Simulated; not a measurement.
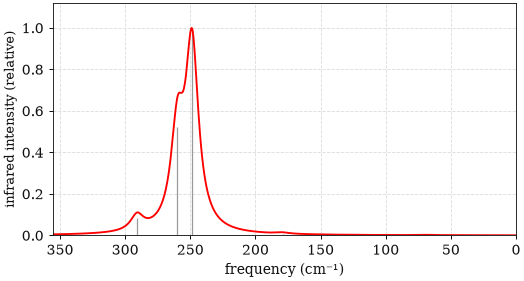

The figure shows the infrared spectrum of the zone-centre phonons. Lines are broadened by Lorentzians of 12 cm⁻¹ full width; the spectrum is scaled to its strongest line. These are zero-field (TO) frequencies; inactive modes don't show.

Calculation: perturbation theory at the zone centre of a relaxed insulator, optical modes (intensities summed over a level), dielectric tensors and Born charges, a negative frequency is imaginary, spin-unpolarised plane waves. Level: PBEsol.

**For which of these solids was it computed?**
A. ZrSiO₄, I4_1/amd (No. 141), 10.9 Å³/atom
B. ZnCdS₂, P-4m2 (No. 115), 21.8 Å³/atom
C. ZrO₂, Pca2_1 (No. 29), 11.2 Å³/atom

B, ZnCdS₂: strongest line at 248.7, highest clear line at 290.9 cm⁻¹. The others give: ZrSiO₄, strongest line at 849.2, highest clear line at 959.1 cm⁻¹; ZrO₂, strongest line at 388.6, highest clear line at 711.1 cm⁻¹.

For ZnCdS₂, limits of the calculation: response not fully shown to be converged on the k mesh.

Time and hardware: 3 timed runs behind this (PBEsol phonon) needed 3.5 to 5.6 min of wall time each, on 2 to 4 threads of Arm Neoverse N1 or Arm Neoverse V1. The hosts were shared, so the times are rough. The program was a development build.
